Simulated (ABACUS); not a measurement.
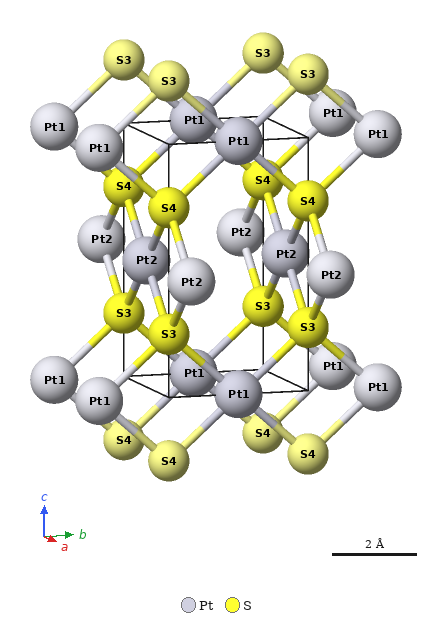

Figure 1. The starting structure (ball-and-stick view of the cell of the calculation, seen slightly off an axis; neighbours outside the cell are drawn fainter; atoms are numbered from 1 in the order of the input). An atom can appear more than once, as a periodic image.

**Run report: PtS, geometry relaxation (part 1 of 4)**

The run: geometry relaxation of PtS (P4₂/mmc, 4 atoms in the cell). Method and program: Kohn-Sham DFT of a periodic cell, BLYP with D3(BJ)+ABC, PseudoDojo NC SR 0.4.1 PBE standard, no spin polarisation (ABACUS 3.10.1).

The structure derives from a Materials Project entry. It belongs to a series of runs on one base structure; here: dispersion = D3(BJ)+ABC.

### Input file
```
INPUT_PARAMETERS
suffix              PtS
calculation         cell-relax
basis_type          lcao
pseudo_dir          ./
orbital_dir         ./
symmetry            1
dft_functional      GGA_X_B88+GGA_C_LYP
ecutwfc             100
pseudo_rcut         7
nspin               1
nbands              29
ks_solver           genelpa
smearing_method     fd
smearing_sigma      0.00367493
scf_thr             1e-07
scf_nmax            100
mixing_type         broyden
mixing_beta         0.7
cal_force           1
cal_stress          1
vdw_method          d3_bj
vdw_abc             1
out_mul             1
relax_nmax          60
force_thr_ev        0.02
relax_method        cg
out_stru            1
stress_thr          0.5
fixed_axes          shape
```

### File STRU
```
ATOMIC_SPECIES
Pt 195.0840 Pt.upf
S 32.0600 S.upf

NUMERICAL_ORBITAL
Pt_confined-atom_7au_3s2p2d1f.orb
S_confined-atom_7au_2s2p1d.orb

LATTICE_CONSTANT
1.8897261246

LATTICE_VECTORS
3.4944617300 0.0000000000 0.0000000000
0.0000000000 3.4944617300 0.0000000000
0.0000000000 0.0000000000 6.1162938900

ATOMIC_POSITIONS
Cartesian

Pt
0.0
2
0.0000000000 1.7472308650 0.0000000000 1 1 1
1.7472308650 0.0000000000 3.0581469450 1 1 1

S
0.0
2
0.0000000000 0.0000000000 1.5290734725 1 1 1
0.0000000000 0.0000000000 4.5872204175 1 1 1
```

### File KPT
```
K_POINTS
0
Gamma
6 6 4 0 0 0
```

Machine: 4 threads of Intel Xeon (Granite Rapids), 32 GiB of memory available, shared host.

Launch command:
```bash
OMP_NUM_THREADS=1 mpirun -np 4 abacus > log
```

### What the program printed
```
ABACUS v3.10.1

               Atomic-orbital Based Ab-initio Computation at UStc

 ------------------------------------------------------------------------------------

 READING GENERAL INFORMATION
                           global_out_dir = OUT.PtS/
                           global_in_card = INPUT
                               pseudo_dir = ./
                              orbital_dir = ./
                                    DSIZE = 4
                                    GSIZE = 1

 READING UNITCELL INFORMATION
                                    ntype = 2
                  lattice constant (Bohr) = 1.88973
              lattice constant (Angstrom) = 1

 READING ATOM TYPE 1
                               atom label = Pt
                      L=0, number of zeta = 3
                      L=1, number of zeta = 2
                      L=2, number of zeta = 2
                      L=3, number of zeta = 1
             number of atom for this type = 2

 READING ATOM TYPE 2
                               atom label = S
                      L=0, number of zeta = 2
                      L=1, number of zeta = 2
                      L=2, number of zeta = 1
             number of atom for this type = 2

                        TOTAL ATOM NUMBER = 4
CARTESIAN COORDINATES ( UNIT =       1.889726124600 Bohr ).
    atom                   x                   y                   z     mag                  vx                  vy                  vz
tauc_Pt1            0.0000000000        1.7472308650        0.0000000000  0.0000        0.0000000000        0.0000000000        0.0000000000
tauc_Pt2            1.7472308650        0.0000000000        3.0581469450  0.0000        0.0000000000        0.0000000000        0.0000000000
tauc_S1            0.0000000000        0.0000000000        1.5290734725  0.0000        0.0000000000        0.0000000000        0.0000000000
tauc_S2            0.0000000000        0.0000000000        4.5872204175  0.0000        0.0000000000        0.0000000000        0.0000000000

                          Volume (Bohr^3) = 504.017
                             Volume (A^3) = 74.6876

 Lattice vectors: (Cartesian coordinate: in unit of a_0)
             +3.49446                  +0                  +0
                   +0            +3.49446                  +0
                   +0                  +0            +6.11629
 Reciprocal vectors: (Cartesian coordinate: in unit of 2 pi/a_0)
            +0.286167                  -0                  +0
                   -0           +0.286167                  -0
                   +0                  -0           +0.163498
 The esolver type has been set to : ksdft_lcao

                PAO radial cut off (Bohr) = 7

 Read in pseudopotential file is Pt.upf
                     pseudopotential type = NC
          exchange-correlation functional = PBE
                 nonlocal core correction = 1
                        valence electrons = 18
                                     lmax = 3
                           number of zeta = 4
                     number of projectors = 8
                           L of projector = 0
                           L of projector = 0
                           L of projector = 1
                           L of projector = 1
                           L of projector = 2
                           L of projector = 2
                           L of projector = 3
                           L of projector = 3
 XC functional updated to : GGA_X_B88+GGA_C_LYP
          exchange-correlation functional = GGA_X_B88+GGA_C_LYP
                PAO radial cut off (Bohr) = 7

 Read in pseudopotential file is S.upf
                     pseudopotential type = NC
          exchange-correlation functional = PBE
                 nonlocal core correction = 1
                        valence electrons = 6
                                     lmax = 2
                           number of zeta = 2
                     number of projectors = 6
                           L of projector = 0
                           L of projector = 0
                           L of projector = 1
                           L of projector = 1
                           L of projector = 2
                           L of projector = 2
 XC functional updated to : GGA_X_B88+GGA_C_LYP
          exchange-correlation functional = GGA_X_B88+GGA_C_LYP
     initial pseudo atomic orbital number = 28

 SETUP THE ELECTRONS NUMBER
            electron number of element Pt = 18
      total electron number of element Pt = 36
             electron number of element S = 6
       total electron number of element S = 12
            AUTOSET number of electrons:  = 48
                           occupied bands = 24
                                   NLOCAL = 78
                                   NBANDS = 29
                                   NBANDS = 29
                                   NLOCAL = 78

%%%%%%%%%%%%%%%%%%%%%%%%%%%%%%%%%%%%%%%%%%%%%%%%%%%%%%%%%%%%%%%%%%%%%%%%%%%%%%%%%%%%%%%%%%%%%%%%%%%%%%%%%%
 Warning: the number of valence electrons in pseudopotential > 10 for Pt: [Xe] 4f14 5d9 6s1
 Pseudopotentials with additional electrons can yield (more) accurate outcomes, but may be less efficient.
 If you're confident that your chosen pseudopotential is appropriate, you can safely ignore this warning.
%%%%%%%%%%%%%%%%%%%%%%%%%%%%%%%%%%%%%%%%%%%%%%%%%%%%%%%%%%%%%%%%%%%%%%%%%%%%%%%%%%%%%%%%%%%%%%%%%%%%%%%%%%

 SETUP THE PLANE WAVE BASIS
 energy cutoff for charge/potential (unit:Ry) = 400
            fft grid for charge/potential = [ 45, 45, 75 ]
                        fft grid division = [ 5, 5, 5 ]
        big fft grid for charge/potential = [ 9, 9, 15 ]
                                     nbxx = 324
                                     nrxx = 40500

 SETUP PLANE WAVES FOR CHARGE/POTENTIAL
                    number of plane waves = 68005
                         number of sticks = 1373

 PARALLEL PW FOR CHARGE/POTENTIAL
     PROC   COLUMNS(POT)             PW
        1            343          17001
        2            344          17002
        3            343          17003
        4            343          16999
 --------------- sum -------------------
        4           1373          68005
                            number of |g| = 3595
                                  max |g| = 36.1783
                                  min |g| = 0.0818916

----------- Double Check Mixing Parameters Begin ------------
mixing_type: broyden
mixing_beta: 0.7
mixing_gg0: 1
mixing_gg0_min: 0.1
mixing_ndim: 8
----------- Double Check Mixing Parameters End ------------

 LATTICE VECTORS: (CARTESIAN COORDINATE: IN UNIT OF A0)
             +3.49446                  +0                  +0
                   +0            +3.49446                  +0
                   +0                  +0            +6.11629
                       right hand lattice = 1
                                   NORM_A = 3.49446
                                   NORM_B = 3.49446
                                   NORM_C = 6.11629
                           ALPHA (DEGREE) = 90
                           BETA  (DEGREE) = 90
                           GAMMA (DEGREE) = 90

 The lattice vectors have been changed (STRU_SIMPLE.cif)

(for optimal symmetric configuration:)
                             BRAVAIS TYPE = 5
                     BRAVAIS LATTICE NAME = 05. Tetrogonal P (simple)
                                    ibrav = 5
                                    IBRAV = 5
                                  BRAVAIS = SIMPLE TETROGONAL CELL
                       LATTICE CONSTANT A = 3.49446
                                C/A RATIO = 1.75028
Original cell was already a primitive cell.
                        ROTATION MATRICES = 16
              PURE POINT GROUP OPERATIONS = 8
                   SPACE GROUP OPERATIONS = 16
                                       C2 = 3
                                       C3 = 0
                                       C4 = 0
                                       C6 = 0
                                       S1 = 3
                                       S3 = 0
                                       S4 = 0
                                       S6 = 0
                              POINT GROUP = D_2h
               POINT GROUP IN SPACE GROUP = D_4h

 SETUP K-POINTS
                                    nspin = 1
                   Input type of k points = Monkhorst-Pack(Gamma)
                                   nkstot = 144
                       right hand lattice = 1
(for reciprocal lattice: )
                             BRAVAIS TYPE = 5
                     BRAVAIS LATTICE NAME = 05. Tetrogonal P (simple)
                                    ibrav = 5
                       right hand lattice = 1
(for k-lattice: )
                             BRAVAIS TYPE = 5
                     BRAVAIS LATTICE NAME = 05. Tetrogonal P (simple)
                                    ibrav = 5
                       right hand lattice = 1
                        ROTATION MATRICES = 16
                               nkstot_ibz = 30
K-POINTS REDUCTION ACCORDING TO SYMMETRY
     IBZ    DIRECT_X    DIRECT_Y    DIRECT_Z  WEIGHT  ibz2bz
       1  0.00000000  0.00000000  0.00000000  0.0069       0
       2  0.16666667  0.00000000  0.00000000  0.0278       1
       3  0.33333333  0.00000000  0.00000000  0.0278       2
       4  0.50000000  0.00000000  0.00000000  0.0139       3
       5  0.16666667  0.16666667  0.00000000  0.0278       7
       6  0.33333333  0.16666667  0.00000000  0.0556       8
       7  0.50000000  0.16666667  0.00000000  0.0278       9
       8  0.33333333  0.33333333  0.00000000  0.0278      14
       9  0.50000000  0.33333333  0.00000000  0.0278      15
      10  0.50000000  0.50000000  0.00000000  0.0069      21
      11  0.00000000  0.00000000  0.25000000  0.0139      36
      12  0.16666667  0.00000000  0.25000000  0.0556      37
      13  0.33333333  0.00000000  0.25000000  0.0556      38
      14  0.50000000  0.00000000  0.25000000  0.0278      39
      15  0.16666667  0.16666667  0.25000000  0.0556      43
      16  0.33333333  0.16666667  0.25000000  0.1111      44
      17  0.50000000  0.16666667  0.25000000  0.0556      45
      18  0.33333333  0.33333333  0.25000000  0.0556      50
      19  0.50000000  0.33333333  0.25000000  0.0556      51
      20  0.50000000  0.50000000  0.25000000  0.0139      57
      21  0.00000000  0.00000000  0.50000000  0.0069      72
      22  0.16666667  0.00000000  0.50000000  0.0278      73
      23  0.33333333  0.00000000  0.50000000  0.0278      74
      24  0.50000000  0.00000000  0.50000000  0.0139      75
      25  0.16666667  0.16666667  0.50000000  0.0278      79
      26  0.33333333  0.16666667  0.50000000  0.0556      80
      27  0.50000000  0.16666667  0.50000000  0.0278      81
      28  0.33333333  0.33333333  0.50000000  0.0278      86
      29  0.50000000  0.33333333  0.50000000  0.0278      87
      30  0.50000000  0.50000000  0.50000000  0.0069      93

                               nkstot now = 30
[... K-POINTS DIRECT COORDINATES: 30 rows ...]

           k-point number in this process = 30
       minimum distributed K point number = 30
[... stars of the k points ...]

[... K-POINTS CARTESIAN COORDINATES: 30 rows ...]

[... K-POINTS DIRECT COORDINATES: 30 rows ...]

 SETUP PLANE WAVES FOR WAVE FUNCTIONS
     energy cutoff for wavefunc (unit:Ry) = 100
              fft grid for wave functions = [ 45, 45, 75 ]
                    number of plane waves = 10495
                         number of sticks = 401

 PARALLEL PW FOR WAVE FUNCTIONS
     PROC   COLUMNS(POT)             PW
        1            101           2627
        2            100           2622
        3            100           2624
        4            100           2622
 --------------- sum -------------------
        4            401          10495

 SET NONLOCAL PSEUDOPOTENTIAL PROJECTORS
 SET NONLOCAL PSEUDOPOTENTIAL PROJECTORS
 max number of nonlocal projetors among all species is 8

 -------------------------------------------
 STEP OF RELAXATION : 1
 -------------------------------------------

DFT-D3 Dispersion correction parameters autoset
----------------------------------
 Parameters  Original   Autoset
----------------------------------
         s6    default     1.0000
         s8    default     2.6996
         a1    default     0.4298
         a2    default     4.2359
----------------------------------
XC functional: GGA_X_B88+GGA_C_LYP

 SETUP SEARCHING RADIUS FOR PROGRAM TO SEARCH ADJACENT ATOMS
                  longest orb rcut (Bohr) = 7
   longest nonlocal projector rcut (Bohr) = 1.94
                     search radius (Bohr) = 17.9
              searching radius is (Bohr)) = 17.9
         searching radius unit is (Bohr)) = 1.89
                         PeriodicBoundary = 1
                        Radius(unit:lat0) = 9.46
                                   glayer = [ 4, 4, 3 ]
                             glayer_minus = [ 3, 3, 2 ]

Find the coordinate range of the input atom(unit:lat0).
                                  min_tau = [ -10.5, -10.5, -12.2 ]
                                  max_tau = [ 12.2, 12.2, 16.8 ]
                                BoxNumber = [ 7, 7, 5 ]

 SETUP EXTENDED REAL SPACE GRID FOR GRID INTEGRATION
                          real space grid = [ 45, 45, 75 ]
                 big cell numbers in grid = [ 9, 9, 15 ]
             meshcell numbers in big cell = [ 5, 5, 5 ]
                        extended fft grid = [ 10, 10, 10 ]
                dimension of extened grid = [ 30, 30, 36 ]
                            UnitCellTotal = 75
              Atom number in sub-FFT-grid = 4
    Local orbitals number in sub-FFT-grid = 78
                                ParaV.nnr = 46729
                                 init_chg = atomic

 LCAO ALGORITHM --------------- ION=   1  ELEC=   1--------------------------------

 Density error is 0.0591930653825
----------------------------------------------------------
     Energy           Rydberg                 eV
----------------------------------------------------------
 E_KohnSham     -565.7933699840      -7698.0137224045
 E_Harris       -573.9623737242      -7809.1587202545
 E_Fermi        1.0077336795         13.7109201074
----------------------------------------------------------

 LCAO ALGORITHM --------------- ION=   1  ELEC=   2--------------------------------

 Density error is 0.042532820692
----------------------------------------------------------
     Energy           Rydberg                 eV
----------------------------------------------------------
 E_KohnSham     -565.8238193944      -7698.4280078863
 E_Harris       -557.4943284700      -7585.0994698756
 E_Fermi        0.9037882702         12.2966702602
----------------------------------------------------------

 LCAO ALGORITHM --------------- ION=   1  ELEC=   3--------------------------------

 Density error is 0.0184736417198
----------------------------------------------------------
     Energy           Rydberg                 eV
----------------------------------------------------------
 E_KohnSham     -565.8958105255      -7699.4074974753
 E_Harris       -569.0762157030      -7742.6791298376
 E_Fermi        0.9813273985         13.3516442234
----------------------------------------------------------

 LCAO ALGORITHM --------------- ION=   1  ELEC=   4--------------------------------

 Density error is 0.000844019885786
----------------------------------------------------------
     Energy           Rydberg                 eV
----------------------------------------------------------
 E_KohnSham     -565.9026754771      -7699.5008999339
 E_Harris       -565.8510904195      -7698.7990492178
 E_Fermi        0.9585952377         13.0423573084
----------------------------------------------------------

 LCAO ALGORITHM --------------- ION=   1  ELEC=   5--------------------------------

 Density error is 0.00020553855761
----------------------------------------------------------
     Energy           Rydberg                 eV
```

Timing: the ABACUS run behind this (4 atoms in its input) took 29 s on 4 MPI ranks of Intel Xeon 6975P-C (Granite Rapids). The machine was shared, so the time is rough.
